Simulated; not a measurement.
BN: several calculations on one system

## 1. Vibrations

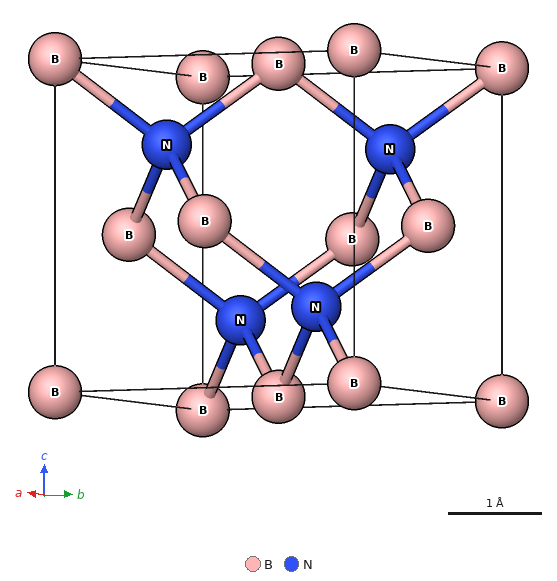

Phonons of a crystal of BN relaxed at 4 GPa, space group F-43m (No. 216), at the zone centre. Style: ball-and-stick. Shown: the conventional cell (4 times the calculation's cell), from a free direction. Lengths and directions refer to the drawn axes.

Level of theory: DFT PBE, scalar-relativistic, plane waves, PAW.

Input
```yaml
crystal:
  lattice:
    - [0.0, 1.805974995, 1.805974995]
    - [1.805974995, 0.0, 1.805974995]
    - [1.805974995, 1.805974995, 0.0]
  atoms:
    - { symbol: B, position: [0.0, 0.0, 0.0] }
    - { symbol: "N", position: [0.75, 0.75, 0.75] }
basis:
  ecutwfc: 420
kpoints:
  mp_grid: { grid: [12, 12, 12] }
hamiltonian:
  xc: pbe
scf:
  occupations: { method: fixed }
output:
  eigenvalues: true
phonons:
  method: dfpt
  dielectric: true
  rigid_motions: translations
  eigenvectors: true
```

Command:
```bash
dft run input.yaml --threads 1 --pin off --max-ram 3072MiB --backend cpu --events-out ev --progress --plain --runs-dir out
```

Frequencies are those without the non-analytic (LO–TO) term.

**Which optical modes does it have, at what frequencies, and is it stable there?**

The calculation's cell holds 2 atoms, so there are 3 optical modes, in 1 level. The optical modes span T₂. No level is unstable.

```
level  symmetry  frequency (cm⁻¹)                    activity
    1        T₂              1040  infrared- and Raman-active
```

The modes drawn as arrows (one member of each degenerate set):

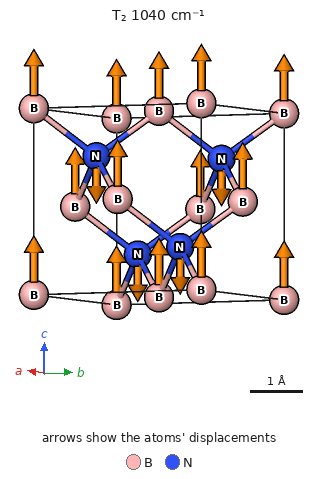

## 2. Softest mode

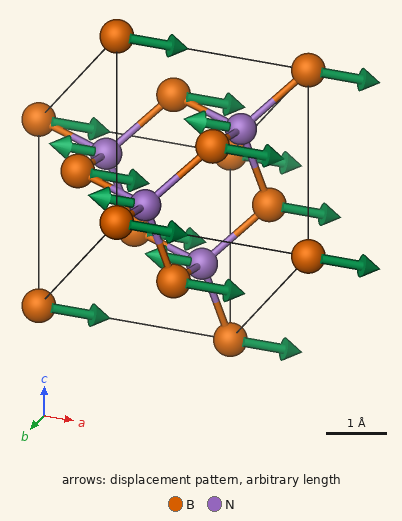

The lowest optical mode of crystalline BN relaxed at 50 GPa, space group F-43m (No. 216), at the zone centre. The green arrows are the displacements of the atoms (eigenvector over the root of the mass), of arbitrary overall length and sign. A ball-and-stick model of the conventional cell (4 times the calculation's cell), seen from a free direction. Lengths and directions refer to the drawn axes.

All numbers below come from an electronic-structure code, DFT PBE, scalar-relativistic, plane waves, PAW.

The input:
```yaml
crystal:
  lattice:
    - [0.0, 1.7470776907, 1.7470776907]
    - [1.7470776907, 0.0, 1.7470776907]
    - [1.7470776907, 1.7470776907, 0.0]
  atoms:
    - { symbol: B, position: [0.0, 0.0, 0.0] }
    - { symbol: "N", position: [0.75, 0.75, 0.75] }
basis:
  ecutwfc: 420
kpoints:
  mp_grid: { grid: [12, 12, 12] }
hamiltonian:
  xc: pbe
scf:
  occupations: { method: fixed }
output:
  eigenvalues: true
phonons:
  method: dfpt
  dielectric: true
  rigid_motions: translations
  eigenvectors: true
```

Run as
```bash
dft run input.yaml --threads 1 --pin off --max-ram 3072MiB --backend cpu --events-out ev --progress --plain --runs-dir out
```

Frequencies are those without the non-analytic (LO–TO) term.

Is the structure stable against all modes at this point?

Yes: this softest mode has a real frequency, and so have all others here. That speaks for this wave vector alone: the rest of the zone isn't judged here. This is the T₂ mode (triply degenerate; one member of the set is drawn) at 1173 cm⁻¹, the only optical level, infrared- and Raman-active by symmetry. The B sublattice moves against the N sublattice, along a; the kinetic energy is shared as B 56 %, N 44 %. Its infrared intensity is 39 (D/Å)²/amu for the set. The value is the transverse one; the longitudinal partner lies at 1399 cm⁻¹.

## 3. Softest mode

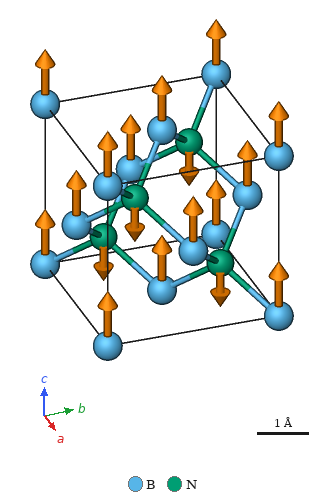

The lowest optical mode of crystalline BN relaxed at 9 GPa, space group F-43m (No. 216), at the zone centre. Displacements are drawn as orange arrows; their common scale and sign are arbitrary. A ball-and-stick model of the conventional cell (4 times the calculation's cell), seen from a free direction. Lengths and directions refer to the drawn axes.

All numbers below come from an electronic-structure code, DFT PBEsol, scalar-relativistic, plane waves, PAW.

Input file:
```yaml
crystal:
  lattice:
    - [0.0, 1.7894366335, 1.7894366335]
    - [1.7894366335, 0.0, 1.7894366335]
    - [1.7894366335, 1.7894366335, 0.0]
  atoms:
    - { symbol: B, position: [0.0, 0.0, 0.0] }
    - { symbol: "N", position: [0.75, 0.75, 0.75] }
basis:
  ecutwfc: 420
kpoints:
  mp_grid: { grid: [12, 12, 12] }
hamiltonian:
  xc: pbesol
scf:
  occupations: { method: fixed }
output:
  eigenvalues: true
phonons:
  method: dfpt
  dielectric: true
  rigid_motions: translations
  eigenvectors: true
```

Launched with:
```bash
dft run input.yaml --threads 1 --pin off --max-ram 3072MiB --backend cpu --events-out ev --progress --plain --runs-dir out
```

Frequencies are those without the non-analytic (LO–TO) term.

Q: Is the structure stable against all modes at this point?

A: Yes: this softest mode has a real frequency, and so have all others here. That speaks for this wave vector alone: the rest of the zone isn't judged here. This is the T₂ mode (triply degenerate; one member of the set is drawn) at 1076 cm⁻¹, the only optical level, infrared- and Raman-active by symmetry. The B sublattice moves against the N sublattice, along c; the kinetic energy is shared as B 56 %, N 44 %. Its infrared intensity is 41 (D/Å)²/amu for the set. The value is the transverse one; the longitudinal partner lies at 1305 cm⁻¹.

Wall time of the runs: PBE phonon run (2 runs), 9.9 to 10 s each; PBEsol phonon run, 10 s. They ran on one thread of Arm Neoverse V2. This isn't a like-for-like benchmark. The hosts were shared, and the program was a development build.
